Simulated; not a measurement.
NaMgF3

Input file:

```
crystal:
  lattice:
    - [3.876, 0.0, 0.0]
    - [0.0, 3.876, 0.0]
    - [0.0, 0.0, 3.876]
  atoms:
    - { symbol: Na, position: [0.0, 0.0, 0.0] }
    - { symbol: Mg, position: [0.5, 0.5, 0.5] }
    - { symbol: F, position: [0.5, 0.5, 0.0] }
    - { symbol: F, position: [0.0, 0.5, 0.5] }
    - { symbol: F, position: [0.5, 0.0, 0.5] }
basis:
  ecutwfc: 420
kpoints:
  mp_grid: { grid: [6, 6, 6] }
hamiltonian:
  xc: pbe
scf:
  occupations: { method: gaussian, width: 0.02 }
output:
  forces: true
  stress: true
  eigenvalues: true
  write_density: true
  write_potential: true
  elf: true
  volumetric_format: npy
relax:
  adjacent_minimum: "off"
  f_tol: 0.005
  max_steps: 80
  cell: { stress_tol: 0.05 }
```

Run with:

```sh
dft run input.yaml --threads 1 --pin off --max-ram 2560MiB --backend cpu --events-out ev --progress --plain --runs-dir out
```

Below, planes, directions and counts refer to the conventional cell (a = 3.95 Å, b = 3.95 Å, c = 3.95 Å, α = 90.00°, β = 90.00°, γ = 90.00°).

The fields are those of the run's last geometry, not of the input's.

Space group Pm-3m.

Method: DFT PBE, scalar-relativistic, plane waves, PAW.

Q: What will maps of the valence pseudo-density and electron localisation function show?

A: Mg–F (1.98 Å): ρ is about 0.36 e/Å³ halfway; the ELF peaks at about 0.80 in the valence shell of F, 0.6 Å from its nucleus, and is about 0.25 at the midpoint (a largely ionic contact).
Na–F (2.80 Å): ρ is about 0.05 e/Å³ halfway, with its minimum of 0.04 e/Å³ about 1.3 Å from Na; the ELF is about 0.05 at the midpoint; an ionic contact with no shared pair.

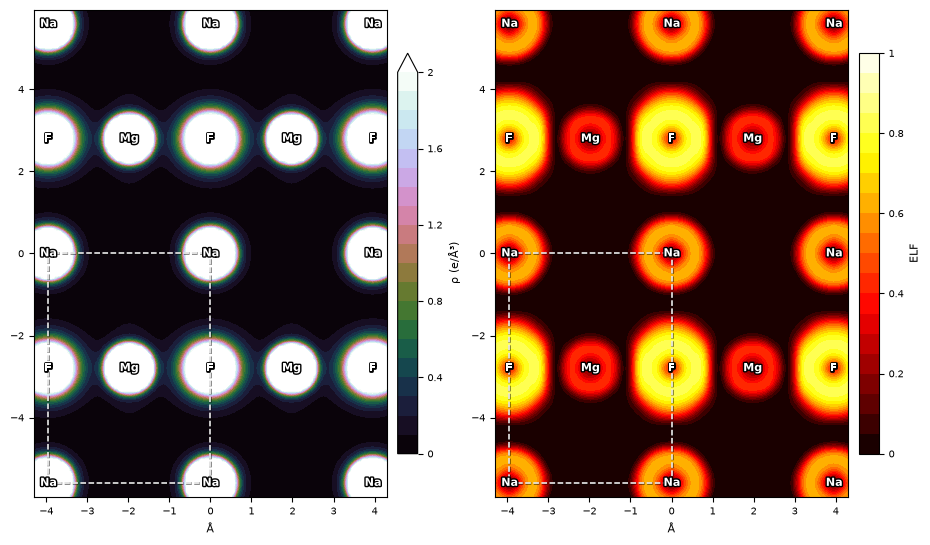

Computed valence pseudo-density and electron localisation function on the (011) plane of the conventional cell, in this order. 

Core electrons are frozen (PAW), and the valence fields are smoothed inside the atomic spheres.

The PBE cell relaxation behind this (5 atoms in its input) took 16 s of wall time on one thread of Arm Neoverse V2. The host was shared, and the program was a development build.
